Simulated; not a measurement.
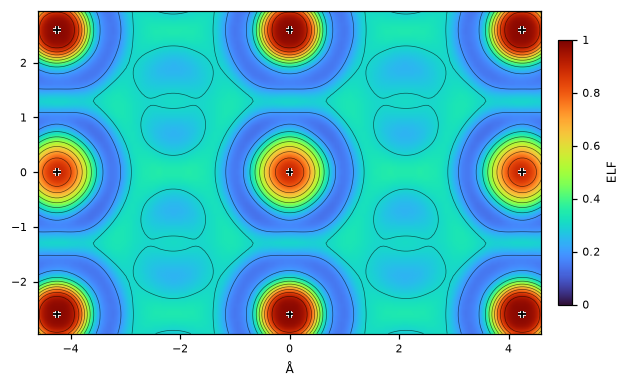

The electron localisation function on a plane through atoms (crosses mark nuclei in the plane).

Theory: DFT PBEsol, scalar-relativistic, plane waves, PAW.

Candidates:
A. Fe3Co, a = 4.25 Å, b = 4.25 Å, c = 2.99 Å, α = 90.00°, β = 90.00°, γ = 90.00°. Space group P4/mmm; a cell that goes back to a database of computed crystals (as listed there, or changed since), not necessarily the ambient phase; computed pressure about −43 GPa in this cell; computed without spin polarisation.
B. ZnInGaO4, a = 3.31 Å, b = 3.31 Å, c = 25.75 Å, α = 90.00°, β = 90.00°, γ = 120.00°. Space group R3m; a cell that goes back to a database of computed crystals (as listed there, or changed since), not necessarily the ambient phase.

Which system is this?

Answer. Candidate A: Fe3Co on the (101̄) plane of the conventional cell, which holds Fe and Co. Fe–Co (2.60 Å): the ELF is about 0.30 at the midpoint; no shared electron pair shows on this line.

Wall time of the runs: PBEsol single point (4 atoms), 26 s on one thread of Intel Xeon Platinum 8488C (Sapphire Rapids); PBEsol cell relaxation (7 atoms), 5 min on 2 threads of Arm Neoverse V2. This isn't a like-for-like benchmark. The hosts were shared, so the times are rough. The program was a development build.
